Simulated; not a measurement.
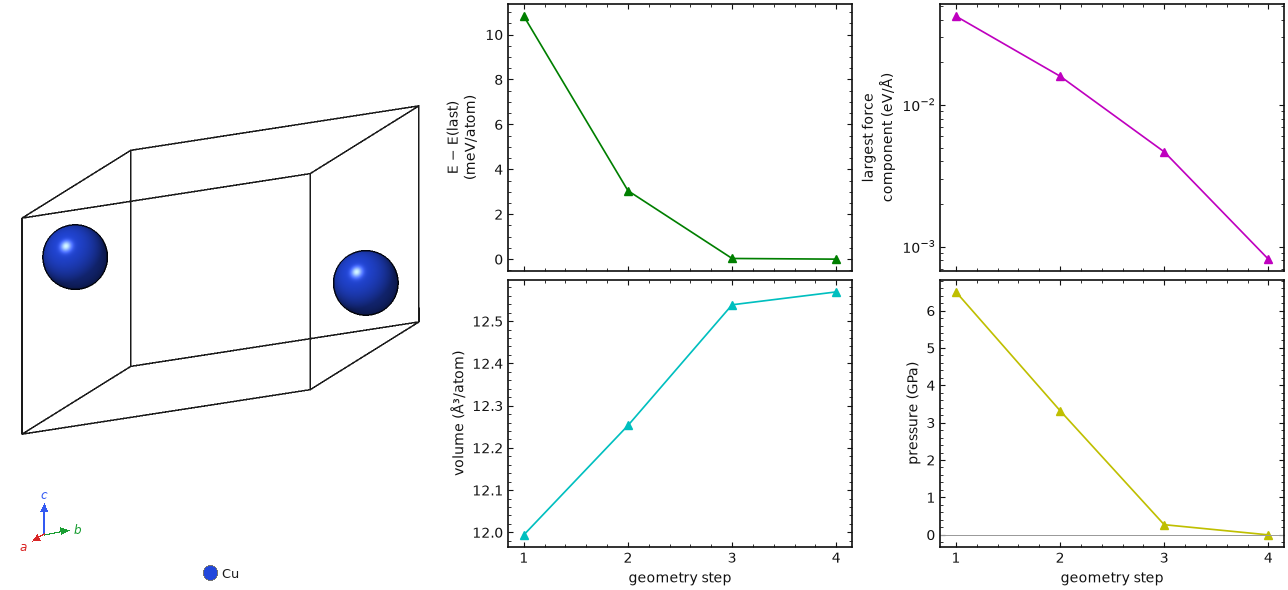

Beside the plot: the structure at the start.

History of a geometry optimisation. Cu (Cmcm, 2 atoms in the cell); the program, DFT PBE, scalar-relativistic, plane waves, PAW; cutoff 420 eV, 8×8×8 k-mesh, Gaussian smearing of 0.1 eV. Atoms and cell relax. A closing SCF on a freshly chosen basis isn't drawn.

The optimisation met its thresholds at geometry 4, counting the start as the first. The energy fell by about 11 meV/atom from the first step to the last. The largest force component goes from about 0.042 eV/Å at the start to 8 × 10⁻⁴ eV/Å at the end. The volume grows from 11.99 to 12.57 Å³ per atom (+4.8 %), as the pressure goes from 6.5 GPa to about 0 GPa.

The PBE cell relaxation behind this (2 atoms in its input) took 15 s on one thread (processor not recorded). The program was a development build.
